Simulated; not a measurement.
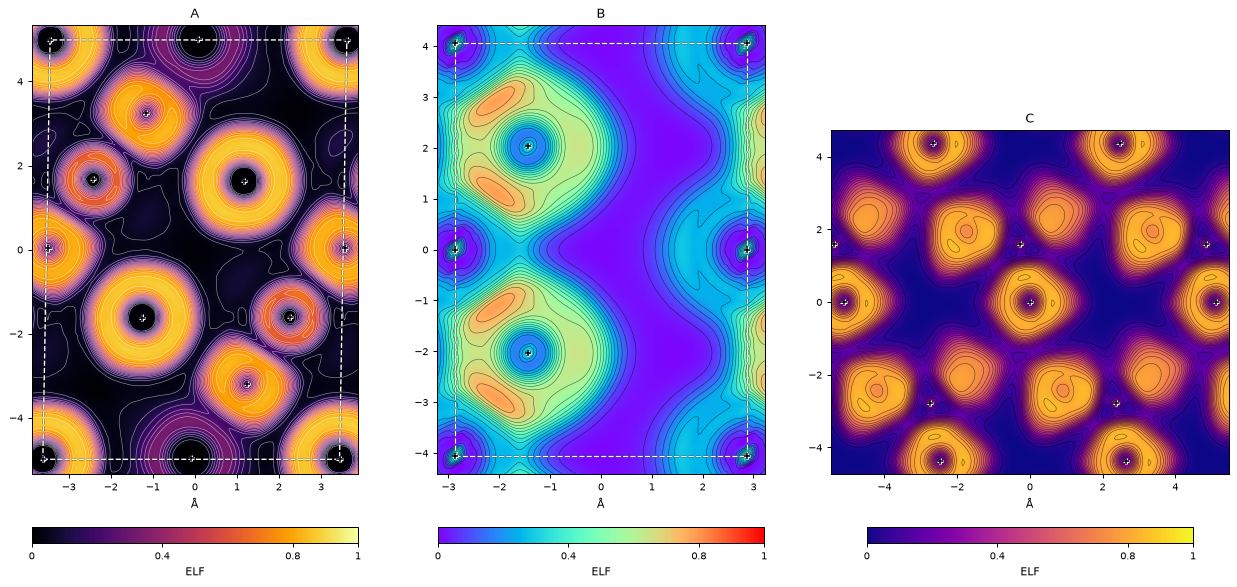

The electron localisation function of 3 systems, each on a plane through atoms (crosses mark nuclei in the plane).

Level of theory: DFT PBE, scalar-relativistic, plane waves, PAW.

System 1: SiO2, the (111) plane of the calculation cell. Space group I-42d; a structure from a database of computed crystals, not necessarily the ambient phase.

```
Si O
1.0
     5.02630   -5.02630    0.00000
    -5.02630   -5.02630    0.00000
     0.00000    0.00000   -7.37174
Si O
8 16
Cartesian
  0.0000 -5.0263 0.0000
  -2.5131 -2.5131 -3.6859
  0.0000 0.0000 0.0000
  2.5131 -2.5131 -3.6859
  2.5131 -5.0263 -1.8429
  0.0000 -2.5131 -5.5288
  -2.5131 -5.0263 -1.8429
  0.0000 -7.5394 -5.5288
  2.9780 -6.2829 -2.7644
  0.4648 -3.7697 -6.4503
  -2.0483 -6.2829 -2.7644
  0.4648 -8.7960 -6.4503
  3.7697 -4.5615 -0.9215
  1.2566 -2.0483 -4.6073
  -1.2566 -4.5615 -0.9215
  1.2566 -7.0746 -4.6073
  1.2566 -5.4911 -0.9215
  -1.2566 -2.9780 -4.6073
  -3.7697 -5.4911 -0.9215
  -1.2566 -8.0043 -4.6073
  2.0483 -3.7697 -2.7644
  -0.4648 -1.2566 -6.4503
  -2.9780 -3.7697 -2.7644
  -0.4648 -6.2829 -6.4503
```

System 2: GaAs, the (110) plane of the conventional cell. Space group F-43m; a structure from a database of computed crystals, not necessarily the ambient phase.

System 3: Ba6Ti5PbO18 (cell with a defect), the (011) plane of the calculation cell. Computed without spin polarisation.

```xyz
30
Lattice="3.9725 0.0000 -5.8308 -3.9725 0.0000 -5.8308 0.0000 8.6713 -2.9154" Properties=species:S:1:pos:R:3 pbc="T T T"
Ba    0.0317    5.7759   -5.8151
Ba    0.0238    2.8485   -2.8726
Ba   -0.0007    0.0396  -11.6206
Ba   -0.0317    5.7759  -11.6458
Ba   -0.0238    2.8485   -8.7034
Ba    0.0007    0.0396   -5.7899
Pb    1.9863    5.7705   -8.7508
Ti    1.9863    2.9184   -5.6925
Ti   -1.9863    8.6405  -11.5512
Ti   -1.9863    5.7814   -8.5647
Ti   -1.9863    2.8127   -5.7639
Ti    1.9863    0.0616   -8.6604
O     1.9863    7.3252   -7.2522
O     1.9863    4.2790   -4.4585
O    -1.9863    1.4473   -7.3523
O    -1.9863    7.1867   -7.3673
O    -1.9863    4.2509   -4.5224
O     1.9863    1.3820   -7.3959
O     1.9863    4.2411   -7.2622
O     1.9863    1.5103   -4.4638
O    -1.9863    7.3197  -10.2896
O    -1.9863    4.3769   -7.3588
O    -1.9863    1.4509   -4.4616
O     1.9863    7.2795  -10.3590
O    -0.1175    5.7875   -8.8894
O    -0.0183    2.8490   -5.9004
O    -0.0076    0.0457   -2.9861
O     0.1175    5.7875   -3.0586
O     0.0183    2.8490  -11.7312
O     0.0076    0.0457   -8.8169
```

Q: Match each panel to its system.

A: Panel A is system 3, Ba6Ti5PbO18: the plane holds Ba, Pb, Ti and O. Ba–O (2.76 Å): the ELF is about 0.15 at the midpoint; an ionic contact with no shared pair. Panel B is system 2, GaAs: the plane holds Ga and As. Ga–As (2.49 Å): the ELF peaks at about 0.80 between the atoms; a shared electron pair. Panel C is system 1, SiO2: the plane holds Si and O. Si–O (1.63 Å): the ELF peaks at about 0.85 between the atoms (a shared but strongly polarised pair).

Wall times: PBE single point (24 atoms), 0.98 s on 8 threads of Intel Xeon 6975P-C (Granite Rapids); PBE cell relaxation (2 atoms), 4 s on 8 threads of Arm Neoverse N1; PBE relaxation (30 atoms), 24 s on 8 threads of Intel Xeon 6975P-C (Granite Rapids). Launch command: `dft run input.yaml --threads 8 --pin off --max-ram 16384MiB --backend cpu --events-out ev --progress --plain --runs-dir out`. This isn't a like-for-like benchmark. The hosts were shared, so the times are rough. The program was a development build.
